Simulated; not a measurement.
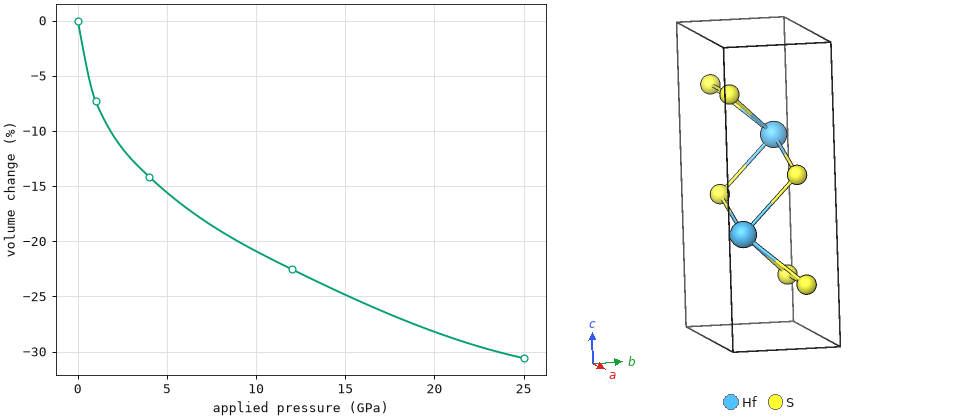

The plot gives the computed volume change against applied pressure for HfS₃, space group P2_1/m (No. 11). The conventional cell is drawn beside the plot.

Starting cell:
```xyz
8
Lattice="5.1538 0.0000 0.0446 0.0000 3.6189 0.0000 -1.1316 0.0000 9.7706" Properties=species:S:1:pos:R:3 pbc="T T T"
Hf    0.7108    2.7142    6.2803
Hf    3.3115    0.9047    3.5350
S     4.3750    2.7142    1.9881
S    -0.3528    0.9047    7.8271
S     0.7270    0.9047    4.4191
S     3.2952    2.7142    5.3961
S     1.7427    0.9047    7.8517
S     2.2796    2.7142    1.9635
```

Computed with an electronic-structure code: volume, enthalpy and cell of a crystal along a series of hydrostatic pressures at zero temperature, keeping its symmetry; changes are against the given cell; the k mesh follows the cell and the gap; plane waves with PAW datasets, Γ-centred k mesh. Level: PBE, no spin polarisation.

- wave cutoff: 420 eV
- occupations: Gaussian
- k mesh at zero pressure: 6×8×4
- smearing width at zero pressure: 0.02 eV

From this curve and the settings, what does the calculation give for the change of a, change of b and change of c at the same points?

The change of a falls from 0.00 % at applied pressure 0 GPa to −9.18 % at 25 GPa. The change of b falls from 0.00 % at applied pressure 0 GPa to −6.49 % at 25 GPa. The change of c falls from 0.00 % at applied pressure 0 GPa to −18.05 % at 25 GPa.

```csv
applied pressure (GPa),change of a (%),change of b (%),change of c (%)
0,0.00,0.00,0.00
1,-0.72,-0.39,-6.14
4,-2.43,-1.36,-10.63
12,-5.55,-3.46,-14.87
25,-9.18,-6.49,-18.05
```

Keep in mind: a crossing between the sampled k points may be missed; narrow smearing for a metal; weakly bound, no dispersion correction.

Timing: 5 timed runs behind this (inputs of 8 atoms) took 23 s to 8.5 min of wall time each (median 2.8 min), on 2 threads of Arm Neoverse V1 or Intel Xeon 6975P-C (Granite Rapids). Among them: PBE cell relaxation, 23 s. Launch command: `dft run input.yaml --threads 2 --pin off --max-ram 5120MiB --backend cpu --events-out ev --progress --plain --runs-dir out`. The hosts were shared, so the times are rough. The program was a development build.
